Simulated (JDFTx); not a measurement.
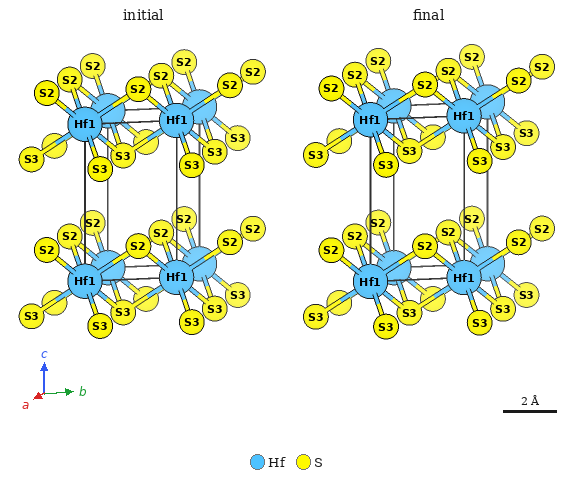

The structure of solid HfS2 (set up in P-3m1) before (left) and after (right) a relaxation, at one scale.

A ball-and-stick model of the cell of the calculation, seen slightly off an axis.

The run lets cell and atoms move.

Level of theory: Kohn-Sham DFT of a periodic cell, RPBE, PseudoDojo-SR-PBE-0.5-standard (JDFTx 1.7.0 (patched build)).

Input file:
```
include HfS2.lattice
coords-type Lattice
include HfS2.ionpos

ion-species pseudo/Hf.upf
ion-species pseudo/S.upf
elec-cutoff 29 232
elec-ex-corr gga-x-rpbe gga-c-pbe
kpoint-folding 8 8 5
elec-smearing Fermi 0.0018374661
elec-n-bands 18
electronic-SCF nIterations 100 energyDiffThreshold 1e-09
electronic-minimize nIterations 30 energyDiffThreshold 1e-7
forces-output-coords Cartesian
lattice-minimize nIterations 40 energyDiffThreshold 1e-6

dump-name run.$VAR
dump End Ecomponents EigStats BandEigs Kpoints Forces Stress ElecDensity Dtot KEdensity
```

Run as
```bash
jdftx -c 1 -i HfS2.in -o HfS2.out
```

**What changed between the two?**

The run was cut off at its time limit before it had confirmed the relaxation, so the last structure need not be the relaxed one. Over 11 geometry steps the energy falls by 15.3 meV per atom. The largest force component goes from 0.27 to 0.18 eV/Å. The pressure goes from 3.82 to −0.86 GPa. The largest moves relative to the cell, 0.038 Å, are those of S2 and S3. S3 goes along +c. Hf stays in place. The volume changes by +7.6 %, with a = b 3.640 → 3.719 Å (+2.2 %), c 6.056 → 6.243 Å (+3.1 %). Among the contacts that change: Hf1–S2 2.541 → 2.583 Å. The space group stays P-3m1 (No. 164).

Timing: the RPBE cell relaxation behind this (3 atoms in its input) was stopped at its time limit after 37 min of wall time on one thread of Intel Xeon Platinum 8375C (Ice Lake). The host was shared, so the time is rough.
